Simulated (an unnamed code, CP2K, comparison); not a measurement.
System: Bi₂Te₃ (rhombohedral tetradymite), space group R-3m (No. 166).

Computed with the unnamed code: density functional and related methods for the ideal system with static nuclei, beside a published experiment.

```
                setting  value
measurement temperature  300 K
```

The measurement: powder XRD, Rietveld refinement; undoped, powdered flux-grown crystal.

Settings: LDA: 420 eV, k mesh 9×9×9, own relaxed cell; PBE: 420 eV, k mesh 9×9×9, own relaxed cell; PBE+D3(BJ): 420 eV, k mesh 9×9×9, own relaxed cell; PBEsol: 420 eV, k mesh 9×9×9, own relaxed cell; r2SCAN: 500 eV, k mesh 9×9×9, own relaxed cell.

What does the calculation give for the lattice constant a (R-3m, standard setting, hexagonal axes) by several levels of theory beside the measured value? The cases: LDA; PBE; PBE+D3(BJ); PBEsol; r2SCAN.

The measured value is 4.3795 ± 0.0004 Å. Nearest: PBEsol. From nearest to farthest: PBEsol 4.381 (under 0.05 % off); PBE+D3(BJ) 4.387 (+0.2 %); LDA 4.353 (−0.6 %); r2SCAN 4.419 (+0.9 %); PBE 4.448 (+1.6 %) (values in Å). The measurement lies within the span of the levels: LDA falls short and PBE overshoots, the usual pattern of over- and underbinding.

```tsv
source	lattice constant (Å)
LDA	4.353
PBE	4.448
PBE+D3(BJ)	4.387
PBEsol	4.381
r2SCAN	4.419
measured	4.380
```

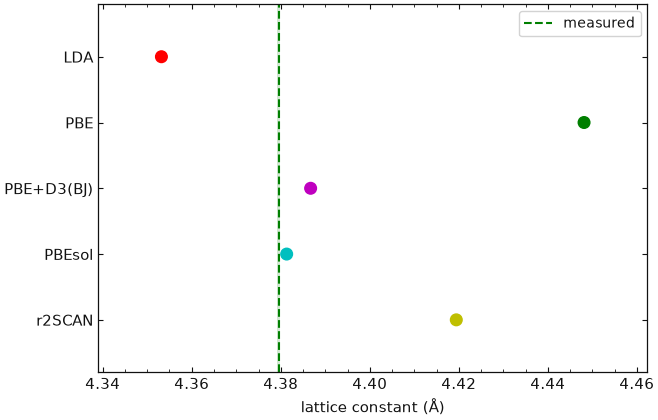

Keep in mind: about the measurement and the calculation: same hexagonal-axis constant of the same phase, 300 K against static nuclei; runs made as convergence tests (coarser mesh, lower cutoff, thinner slab) are left out here.

Notes kept with the whole set of runs made for this paper; some concern runs or levels that aren't shown here:
- values of PBEsol for dielectric response are left out as unreliable at these settings
- Gaps are listed without sign. In a narrow-gap compound of elements this heavy, spin-orbit coupling can close the PBE gap and reopen it inverted, so a small PBE+SOC gap may stand for inverted bands; no parity analysis was made, and no spin-orbit shift is carried over from PBE.
- Levels with a program named in square brackets are cheap methods (force fields, semi-empirical and tight-binding models, small bases), run as shipped; force fields were fitted by their makers to measured properties of such substances, so their agreement is no prediction.
- The G0W0 on PBE run 'gw' ended as timeout.
- The PBE, cutoff lowered to 240 eV run 'relax cell and atoms' ended as not converged.
- The r2SCAN run 'dielectric' ended as timeout.
- Functionals with unscreened exact exchange ran on a coarse mesh, on which their gaps converge slowly.
- Levels not marked +SOC leave out spin-orbit coupling, which matters for the bands of elements this heavy.
- Cells, moduli and phonons were computed without spin-orbit coupling.
- The levels marked 'coarse k mesh' or 'cutoff lowered' are unconverged on purpose, to show what the saving costs.
- Finished on this crystal but giving none of the quantities compared: PBEsol+SOC.
- A PBEsol run 'phonons by linear response' ended as timeout; a repeat with other settings finished and is the one used.
- A PBE run 'independent-particle optical spectrum' ended as timeout; a repeat with other settings finished and is the one used.

Run times (inputs of 5 atoms), on 1 to 4 threads of various Arm Neoverse and Intel Xeon processors: LDA single point in the unnamed code, 2.7 s on 4 threads; PBE single point in the unnamed code (7 runs), 4.6 to 16 s each on 1 to 2 threads; PBEsol cell relaxation in the unnamed code, 29 s on 4 threads; PBE cell relaxation in the unnamed code (3 runs), 47 s to 3 min each on 1 to 2 threads; r2SCAN cell relaxation in the unnamed code, 1.8 min on 4 threads; LDA cell relaxation in the unnamed code, 2.8 min on 4 threads. This isn't a like-for-like benchmark. The hosts were shared, and the unnamed code was a development build.
